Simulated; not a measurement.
## Electronic structure of ZrS in real space

Input file:

```
crystal:
  lattice:
    - [0.0, 2.625, 2.625]
    - [2.625, 0.0, 2.625]
    - [2.625, 2.625, 0.0]
  atoms:
    - { symbol: Zr, position: [0.0, 0.0, 0.0] }
    - { symbol: S, position: [0.4428571429, 0.5, 0.5] }
basis:
  ecutwfc: 420
kpoints:
  mp_grid: { grid: [16, 16, 16] }
hamiltonian:
  xc: pbesol
scf:
  occupations: { method: gaussian, width: 0.15 }
output:
  forces: true
  stress: true
  eigenvalues: true
  write_density: true
  write_potential: true
  elf: true
  volumetric_format: npy
```

Command:

```sh
dft run input.yaml --threads 1 --pin off --max-ram 2560MiB --backend cpu --events-out ev --progress --plain --runs-dir out
```

Below, planes, directions and counts refer to the conventional cell (a = 3.71 Å, b = 5.25 Å, c = 3.71 Å, α = 90.00°, β = 90.00°, γ = 90.00°).

Space group Imm2; changed on purpose from its base cell (atom 2 (S) moved by (-0.150, -0.150) A along y and z); not relaxed (largest force 1.1 eV/Å); computed pressure about −4 GPa in this cell.

Method: DFT PBEsol, scalar-relativistic, plane waves, PAW.

In a PAW calculation such maps are meaningful between the atoms, not at the nuclei.

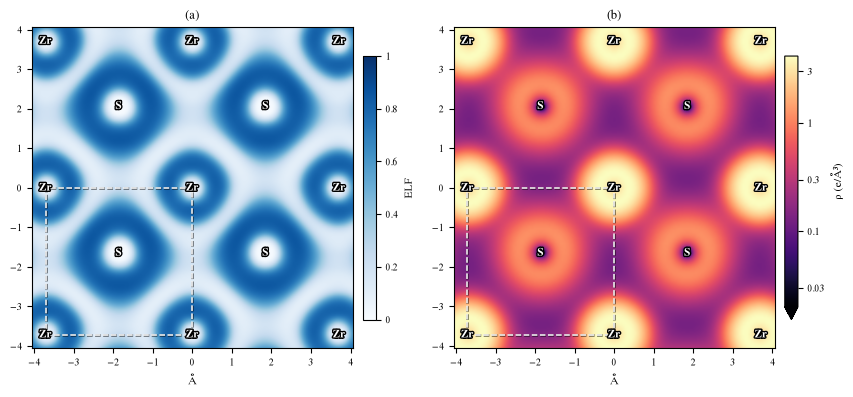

Figure 1. (a) electron localisation function; (b) valence electron density on the (010) plane of the conventional cell.

Question: Read the bonding off the picture.

Answer:
- Atoms in the plane: Zr and S.
- Zr–S (2.48 Å): ρ at the midpoint is about 0.46 e/Å³; the ELF peaks at about 0.85 in the valence shell of S, 0.8 Å from its nucleus, and is about 0.30 at the midpoint.
- Zr–S (2.78 Å): the density is about 0.25 e/Å³ at the midpoint; the ELF peaks at about 0.80 in the valence shell of S, 0.8 Å from its nucleus, and is about 0.20 at the midpoint (no shared electron pair shows on this line).
- Between the atoms the lowest density in this plane is 0.12 e/Å³.
- The features right at Zr lie inside the PAW spheres, where the map follows smoothed inner orbitals and isn't to be read closely.

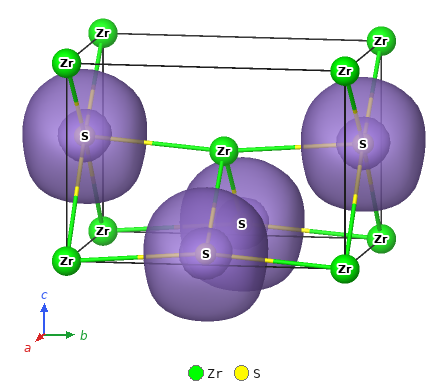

Figure 2. Isosurface of the electron localisation function at 0.6 (purple), seen slightly off an axis. Core shells and regions of very low density are left out. Sticks mark near contacts.

Question: Identify the bonds, lone pairs and shells in this picture.

Answer: At this value the surface marks out two regions wrapped around S (the valence shell of each), counted in one cell of 4 atoms. Any copies at cell faces, edges or corners count once.


 Zr–S (2.63 Å): the ELF peaks at about 0.85 in the valence shell of S, 0.8 Å from its nucleus, and is about 0.25 at the midpoint: no localised pair shows between them.

Question: Does the calculation give a band gap?

Answer: It has no gap at the Fermi level in this calculation.

Time and hardware: the PBEsol single point behind this (2 atoms in its input) took 1.8 min (wall time) on one thread of Intel Xeon at 2.5 GHz (Skylake/Cascade Lake), with a peak memory of 0.7 GiB. The host was shared, so the time is rough. The program was a development build.
